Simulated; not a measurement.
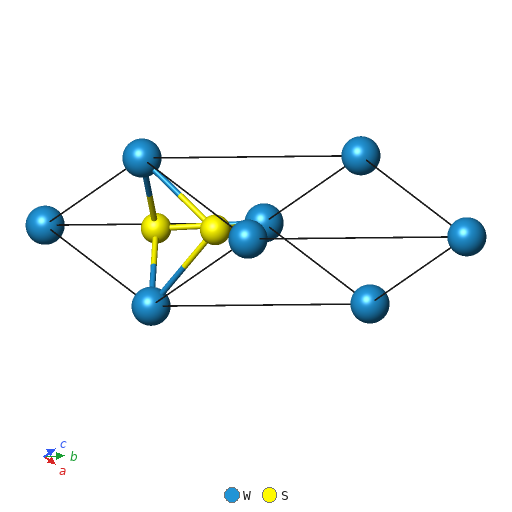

System: vacancy (removed S) in WS₂. The picture shows the cell.

Structure:
```yaml
crystal:
  lattice:
    - [1.59390, 0.92020, 7.47440]
    - [-1.59390, 0.92020, 7.47440]
    - [0.00000, -1.84040, 7.47440]
  atoms:
    - { symbol: W, position: [0.00070, 0.00070, 0.00070] }
    - { symbol: S, position: [0.40410, 0.40410, 0.40410] }
    - { symbol: S, position: [0.26390, 0.26390, 0.26390] }
```

Computed with an electronic-structure code: charge states of a point defect in a periodic supercell, each relaxed, energies over the elements' standard states with the Fermi level at the host's valence band top, point-charge and potential alignment terms added, no band filling term, levels over that top; plane waves with PAW datasets; energies extrapolated to zero smearing. Level: PBE, allowed.

| setting | value |
| --- | --- |
| host atoms in supercell | 39 |
| wave cutoff | 420 eV |
| k mesh | 2×2×2 |
| occupations | Gaussian |
| smearing width | 0.01 eV |
| k shift | (0.5, 0.5, 0.5) (mesh steps) |
| start displacement | 0.05 Å |
| defect kind | vacancy |
| removed element | S |
| defect place | (0.2639, 0.2639, 0.2639) (fraction of the host cell vector) |
| host gap | 1.635 eV |
| static dielectric xx yy zz | (11.59, 11.59, 3.21) |

Predict the formation energy of each charge state against the Fermi level.

The stable charge changes at 1.35 eV (0/−1) above the valence band top. Of the charges run, the lowest is 0 at the valence band top, 0 at mid-gap and −1 at the conduction band bottom, 1.64 eV higher. With the Fermi level at mid-gap the formation energy is 2.8 eV against the elements' standard states.

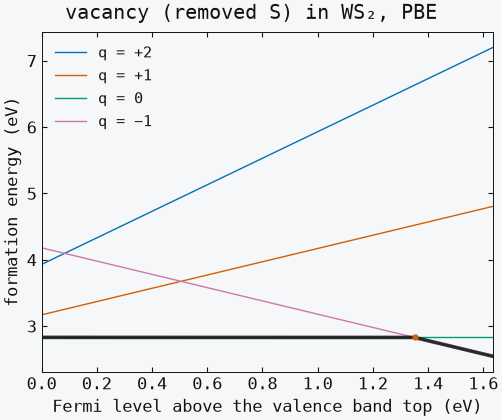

The thick line follows the lowest charge state; the axis spans the host's computed gap.

Note: a crossing between the sampled k points may be missed; charged cell in a neutralising background; coarse k mesh; fractional moment from partly filled bands; narrow smearing for a metal; potential alignment in doubt; random start near the defect, other minima possible; small supercell.

Wall times: PBE single point (39 atoms), 8.5 s on 4 threads of Intel Xeon 6975P-C (Granite Rapids); PBE relaxation (4 runs, 38 atoms), 2.2 to 9.5 min each on 4 threads of Intel Xeon Platinum 8488C (Sapphire Rapids). Launch command: `dft run input.yaml --threads 4 --pin off --max-ram 10240MiB --backend cpu --events-out ev --progress --plain --runs-dir out`. Each time covers all that its run computed. The machines were shared, so the times are rough. The program was a development build.
